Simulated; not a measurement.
## Run report: Pb, geometry relaxation

- system: Pb (P6₃/mmc, 2 atoms in the cell)
- method: DFT r2SCAN, scalar-relativistic, plane waves, PAW, no spin polarisation

The structure derives from an entry of the Crystallography Open Database. It belongs to a series of runs on one base structure; here: volume × 0.94, shape and atoms relaxed. Figures and captions count atoms from 1; the log counts them from 0 in places.

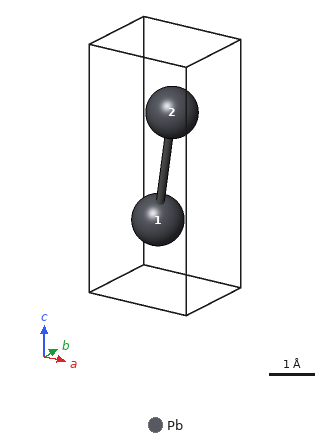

The input geometry (ball-and-stick view of the cell of the calculation, seen slightly off an axis; atoms are numbered from 1 in the order of the input). Near neighbours in the crystal (not all of them lie inside the picture): Pb has 12 Pb at 3.44 to 3.47 Å.

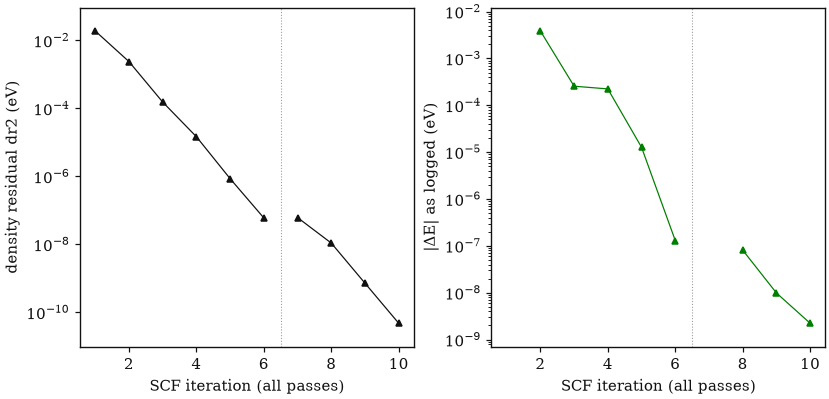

Convergence of the self-consistent field: density residual dr2 and size of the energy change against the SCF iteration. The dotted lines part the SCF passes of the relaxation: geometry steps, rejected trials and re-solves on a re-selected basis. The passes take 6 and 4 iterations.

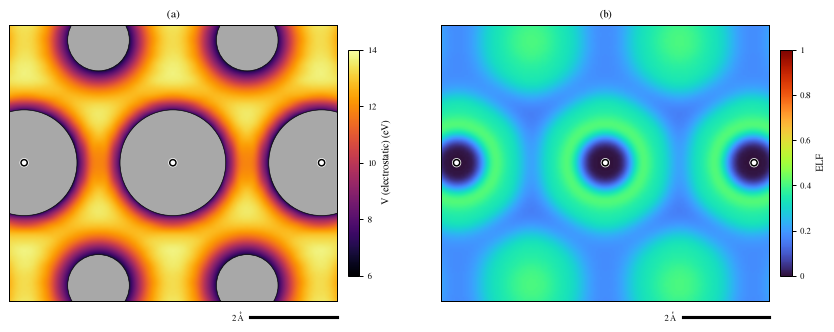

(a) electrostatic potential energy of an electron; (b) electron localisation function on the (010) plane of the conventional cell. Circles mark the nuclei in the plane (Pb). Grey discs, where drawn, cover atomic cores. Atoms in the plane: Pb. Pb–Pb (3.44 Å): the ELF is about 0.20 at the midpoint (no localised pair between them). Outside the cores the potential energy rises away from the atoms and is highest about 2.1 Å from the nearest atoms; outside the discs it spans about 7 eV, and its zero is arbitrary. The fields are those of the smooth PAW valence density.

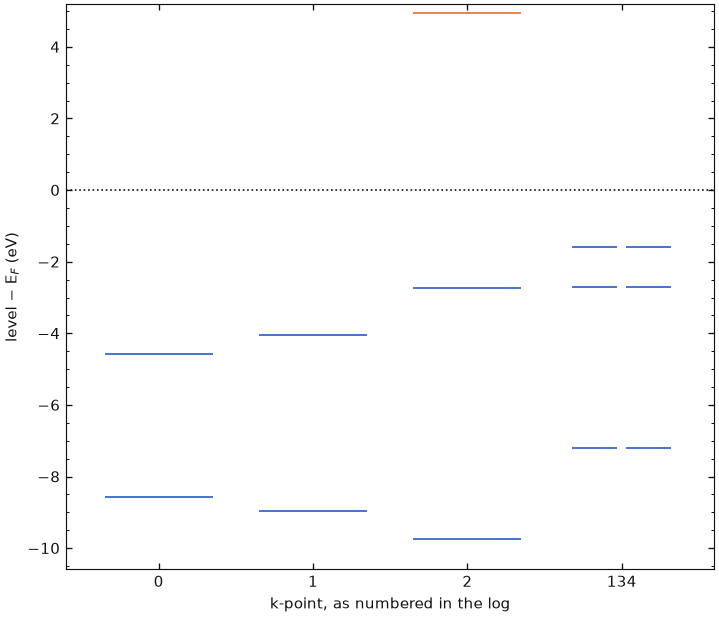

Kohn–Sham levels near the Fermi level (dotted) at the few k-points that the log prints; levels within 0.02 eV of each other stand side by side. The system is metallic on the full mesh.

The input and output of the run follow.

The input
```yaml
crystal:
  lattice:
    - [3.4421878245, 0.0, 0.0]
    - [-1.7210939122, 2.9810221006, 0.0]
    - [0.0, 0.0, 5.6786550253]
  atoms:
    - { symbol: Pb, position: [0.3333333333, 0.6666666667, 0.25] }
    - { symbol: Pb, position: [0.6666666667, 0.3333333333, 0.75] }
basis:
  ecutwfc: 500
kpoints:
  mp_grid: { grid: [15, 15, 8] }
hamiltonian:
  xc: r2scan
scf:
  occupations: { method: gaussian, width: 0.1 }
output:
  forces: true
  stress: true
  eigenvalues: true
  write_density: true
  write_potential: true
  elf: true
  volumetric_format: npy
relax:
  adjacent_minimum: "off"
  f_tol: 0.01
  max_steps: 30
  cell: { stress_tol: 0.1, fix: [volume] }
```

Command:
```bash
dft run input.yaml --threads 1 --pin off --max-ram 2560MiB --backend cpu --events-out ev --progress --plain --runs-dir out
```

Output
```
Engine: dft, aarch64-unknown-linux-gnu
Pseudopotentials: kind: paw
Pseudopotential: Pb, paw, valence charge 14, recommended cutoff 500 eV (meta_gga), Pb.paw
Functional definition: r2SCAN
  parameter k0 = 0.174
  parameter k1 = 0.065
  parameter a1 = 4.9479
  exchange = r2scan_x(k0 = k0, k1 = k1, a1 = a1)
  correlation = r2scan_c
Crystal: 2 atoms, lattice volume = 58.270 Å³
Basis set: ecut = 500 eV, 1509 PW (Γ), exchange–correlation on 108×108×180 points (64 copies of the dense FFT grid, shifted against one another)
Bands: 18, of which v1, the nominal top of the filled ones, is band 14 counted from 1 (13 counted from 0)
Symmetry: 24 space group operations
Space group: P63/mmc (ITA 194), of the structure as read, at distance tolerance 3.9e-5 Å
k-points: 135 of 1800
Non-local potential: Pb, projectors of the file, l = 0: 2, l = 1: 2, l = 2: 2, l = 3: 2
PAW form: soft (Blöchl's): semilocal exchange-correlation on the pseudo side does not see the compensation charge
PAW frozen core: Pb, regenerated for the run's functional (the file was generated under x = pbe(κ = 0.804, μ = 0.2195149727645171), c = pbe(β = 0.06672455060314922))
PAW one-centre angular grid: Pb, 590 points (default); XC on 160 Gauss nodes
Initial density: superposition of atomic densities (neutral atoms: chi_scale 0, normalization atom), corrected by the library's trained network
Initial wavefunctions: pseudopotential atomic-orbital guess
Functional: x = r2scan, c = r2scan; τ floored in thin density (d = 2e-4 eV/Å³)
SCF iter   1: F=—  HF=-23841.654257 eV  |F-HF|=—  |Δ(HF+E_count)|=         —  Δρ=6.96e-3  dr2=1.90e-2  dr2_τ=1.75e-3  ethr=1.77e-3  ⟨swp⟩=5.9  Hψ=12143  notcnv=0
preconditioner: auto → Resta (q_TF=auto, 2.415 Å⁻¹)  ε∞=3.1  [insulator: Δε(μ)=0.117 eV  Ē_g=17.768 eV  σ=0.100 eV  W_gap=0.57  n_scr=22 (ndim 8)  ℏωp=25.7 eV  f_vac=0.000  D(μ)=0.54/eV (n_scr^D=2)  ε∞_Penn≈3.1]
SCF iter   2: F=—  HF=-23841.658113 eV  |F-HF|=—  |Δ(HF+E_count)|=   3.86e-3  Δρ=2.40e-3  dr2=2.39e-3  dr2_τ=1.29e-4  ethr=6.79e-5  ⟨swp⟩=2.0  Hψ=5689  notcnv=0  defer=47
SCF iter   3: F=—  HF=-23841.658369 eV  |F-HF|=—  |Δ(HF+E_count)|=   2.56e-4  Δρ=5.02e-4  dr2=1.54e-4  dr2_τ=4.69e-6  ethr=8.54e-6  ⟨swp⟩=2.0  Hψ=4266  notcnv=0  defer=47
SCF iter   4: F=—  HF=-23841.658593 eV  |F-HF|=—  |Δ(HF+E_count)|=   2.24e-4  Δρ=1.80e-4  dr2=1.47e-5  dr2_τ=6.11e-7  ethr=5.49e-7  ⟨swp⟩=2.0  Hψ=4265  notcnv=0  defer=47
SCF iter   5: F=—  HF=-23841.658606 eV  |F-HF|=—  |Δ(HF+E_count)|=   1.27e-5  Δρ=5.05e-5  dr2=8.57e-7  dr2_τ=8.93e-8  ethr=5.25e-8  ⟨swp⟩=2.0  Hψ=4274  notcnv=0  defer=47
SCF iter   6: F=-23841.658606 eV  HF=-23841.658606 eV  |F-HF|=5.52e-9  |Δ(HF+E_count)|=   1.30e-7  Δρ=1.26e-5  dr2=5.99e-8  dr2_τ=5.01e-10  ethr=3.57e-10  ⟨swp⟩=11.7  Hψ=18699  notcnv=0
SCF 1 converged in 6 iterations: F = -23841.658606 eV  dr2 = 5.99e-8
  greatest PAW one-centre occupation: 0.976 electrons in one spin orbital (limit 2), on the Pb atom at site 1 (counted from 0), in its partial waves of l = 2
relax step   1: F+E_penalty+E_count = -23841.65860572 eV  Δ(F+E_penalty+E_count) = +0.000e0 eV  max|allowed force component| = 5.551e-17 eV/Å  Δτ_max = 0.0000 Å  P = +3.234 GPa  Ω = 58.270 Å³  fix = [volume]  reactions: volume +3.234 GPa  (6 SCF iters, dr2 threshold 1.00e-7 eV, accepted)
Initial density: handed on by an earlier stage of this run
Initial wavefunctions: pseudopotential atomic-orbital guess (no wavefunctions were taken with the density)
iter 1 solved again at ethr=1.47e-7 eV; its pass at ethr=3.10e-3 eV (dr2=4.10e-5 eV) is discarded
SCF iter   1: F=—  HF=-23841.658606 eV  |F-HF|=—  |Δ(HF+E_count)|=         —  Δρ=1.28e-5  dr2=6.13e-8  dr2_τ=5.37e-10  ethr=1.47e-7  ⟨swp⟩=3.3  Hψ=19088  notcnv=0
preconditioner: auto → Resta (q_TF=auto, 2.415 Å⁻¹)  ε∞=3.1  [insulator: Δε(μ)=0.103 eV  Ē_g=17.655 eV  σ=0.100 eV  W_gap=0.51  n_scr=22 (ndim 8)  ℏωp=25.7 eV  f_vac=0.000  D(μ)=0.56/eV (n_scr^D=2)  ε∞_Penn≈3.1]
SCF iter   2: F=—  HF=-23841.658606 eV  |F-HF|=—  |Δ(HF+E_count)|=   8.11e-8  Δρ=5.52e-6  dr2=1.09e-8  dr2_τ=3.09e-10  ethr=2.19e-10  ⟨swp⟩=2.1  Hψ=4272  notcnv=0
SCF iter   3: F=—  HF=-23841.658606 eV  |F-HF|=—  |Δ(HF+E_count)|=   9.88e-9  Δρ=1.25e-6  dr2=7.18e-10  dr2_τ=8.38e-12  ethr=3.88e-11  ⟨swp⟩=2.6  Hψ=4339  notcnv=0
SCF iter   4: F=-23841.658606 eV  HF=-23841.658606 eV  |F-HF|=3.64e-12  |Δ(HF+E_count)|=   2.23e-9  Δρ=3.02e-7  dr2=4.76e-11  dr2_τ=1.83e-12  ethr=1.00e-12  ⟨swp⟩=8.7  Hψ=13479  notcnv=0
SCF 2 converged in 4 iterations: F = -23841.658606 eV  dr2 = 4.76e-11
relax step   2: F+E_penalty+E_count = -23841.65860574 eV  Δ(F+E_penalty+E_count) = -2.462e-8 eV  max|allowed force component| = 3.238e-17 eV/Å  Δτ_max = 0.0000 Å  P = +3.234 GPa  Ω = 58.270 Å³  fix = [volume]  reactions: volume +3.234 GPa  stress off target by 7.00e-2 GPa on what of the cell is left free  SCF on the basis re-selected at this cell (its energy is not comparable with the rows above)  (4 SCF iters)
basis re-selected at this cell: Δ(F+E_penalty+E_count) = -2.462e-8 eV, ΔP = +0.000 GPa vs the last step (what re-selecting the basis moved, of the pressure what is left beyond the Pulay correction that the steps carried, after the strain that the cell walked since its last selection, with what the two solves' SCF thresholds leave and, on support functions, any second-order correction that the steps lacked; it is no measure of the basis error at this ecutwfc). This SCF's stress stands 7.00e-2 GPa from its target on what of the cell is left free (relax.cell.stress_tol is 1.00e-1 GPa) and its largest allowed force component is 3.24e-17 eV/Å (relax.f_tol is 1.00e-2 eV/Å): within both
SCF converged after 4 iterations
Free energy (F): -23841.658606 eV
Harris-Foulkes:  -23841.658606 eV  (|F-HF|=3.64e-12)
Internal energy: -23841.655790 eV  (E = F + TS)
E sigma→0 (E₀):  -23841.657198 eV
Entropy (-TS):   -0.002815 eV (-1.408 meV/atom)
Fermi energy:    11.476811 eV
--- Per-component energies (eV) ---
  E_band       = -75.036901
  E_kinetic    = 578.577401
  E_local      = -1981.307615  (includes V_loc(G=0)·N_el)
  E_nonlocal   = 700.722854
  E_hartree    = 792.095421
  E_xc         = -416.715776
  E_vxc        = -290.967319  (∫ρ·V_xc dr)
  E_paw        = -20867.925505  (= ΣΔE_a)
  E_vpaw       = -687.740899  (= ΣTr[D̂ρ^β])
  E_aug_tail   = 0.000039  (compensation charges beyond the density's cutoff)
  E_vtau       = 21.487581  (kinetic-family band-sum trace: ∫τ·v_τ [+ j·A + Jᵃ·Aᵃ] dr)
  E_ewald      = -2649.033614
  E_core_change = 1.931005  (= ΣΔE_core)
  E_smearing   = -0.002815  (= −TS)
  E_closure    = 0.000000  (closes the sum)
  Σ components = -23841.658606   (vs F -23841.658606, Δ=0.00e0)
--- Forces (eV/Å), atoms counted from 1 ---
  atom   1  Pb    -0.00000000     0.00000000    -0.00000000
  atom   2  Pb     0.00000000    -0.00000000     0.00000000
  max |Σ_I F_I| component: 1.85e-17 eV/Å
--- Stress (GPa, compression-positive) ---
        3.199485       0.000000       0.000000
       -0.000000       3.199485       0.000000
        0.000000       0.000000       3.304476
  P = ⅓ Tr σ = 3.2345 GPa (32.345 kbar)
--- Band table (eV; the first three rows and the last of 135) ---
  k-point 0: bands = ["-6.3498", "-6.3124", "-6.2851", "-6.2851", "-6.2609", "-6.2609", "-6.1875", "-6.1875", "-5.9978", "-5.9978", "-1.0766", "2.9033", "6.8935", "17.6543", "17.6543", "19.5071", "19.5879", "19.5879"]
  k-point 1: bands = ["-6.3473", "-6.3125", "-6.2909", "-6.2909", "-6.2647", "-6.2647", "-6.1736", "-6.1736", "-6.0021", "-6.0021", "-0.9954", "2.5247", "7.4429", "17.7191", "17.7191", "18.4307", "19.5101", "19.5101"]
  k-point 2: bands = ["-6.3403", "-6.3133", "-6.2996", "-6.2996", "-6.2747", "-6.2747", "-6.1416", "-6.1416", "-6.0152", "-6.0152", "-0.7511", "1.7449", "8.7337", "16.4203", "17.9079", "17.9079", "19.2861", "19.2861"]
  k-point 134: bands = ["-6.3409", "-6.3409", "-6.2132", "-6.2132", "-6.1471", "-6.1471", "-6.1387", "-6.1387", "-5.9876", "-5.9876", "4.2728", "4.2728", "8.7702", "8.7702", "9.8805", "9.8805", "16.7136", "16.7136"]
--- Relaxed structure (1 steps of the walk, 1 accepted, 1 SCFs on fresh bases) ---
  F+E_penalty+E_count = -23841.65860574 eV   max|allowed force component| = 3.238e-17 eV/Å   (the final SCF, on the basis selected at the relaxed cell)
  cell:  # Å, volume = 58.2700 Å³
    - [3.4421878244916337, -2.8867521273521112e-11, 0.0]
    - [-1.7210939122208169, 2.9810221006216793, 0.0]
    - [0.0, 0.0, 5.6786550253]
  atoms:
    - { symbol: Pb, position: [0.3333333333333333, 0.6666666666666665, 0.25] }
    - { symbol: Pb, position: [0.6666666666666665, 0.3333333333333333, 0.7500000000000001] }
```

Trajectory as extended XYZ (Å, eV, eV/Å), 2 frames, from step=1 to step=2
```
2
Lattice="3.4422 0.0000 0.0000 -1.7211 2.9810 0.0000 0.0000 0.0000 5.6787" Properties=species:S:1:pos:R:3:forces:R:3 step=1 energy=-23841.65861 pressure_GPa=3.23
Pb    0.0000    1.9873    1.4197    0.0000   0.0000   0.0000
Pb    1.7211    0.9937    4.2590    0.0000   0.0000   0.0000
2
Lattice="3.4422 0.0000 0.0000 -1.7211 2.9810 0.0000 0.0000 0.0000 5.6787" Properties=species:S:1:pos:R:3:forces:R:3 step=2 energy=-23841.65861 pressure_GPa=3.23
Pb    0.0000    1.9873    1.4197    0.0000   0.0000   0.0000
Pb    1.7211    0.9937    4.2590    0.0000   0.0000   0.0000
```

Key numbers

| quantity | value |
| --- | --- |
| outcome | converged |
| space group (tolerance 0.01 Å) | P6₃/mmc (194) |
| electrons treated | 28 |
| free energy | −23841.6586 eV |
| Fermi energy | 11.477 eV |
| gap on the k-point mesh | none (metallic) |
| pressure | 3.23 GPa |
| final volume | 58.27 Å³ |
| largest force (length of the vector) at the end | under 0.001 eV/Å |
| final cell | a = 3.442 Å, b = 3.442 Å, c = 5.679 Å, α = 90.00°, β = 90.00°, γ = 120.00° |
| hardware | 1 thread of Arm Neoverse V1, 24 GiB of memory available, shared host |
| wall time | 43 s |
| peak memory | 0.57 GiB |

Remarks

Spin–orbit coupling is left out, which matters for Pb.
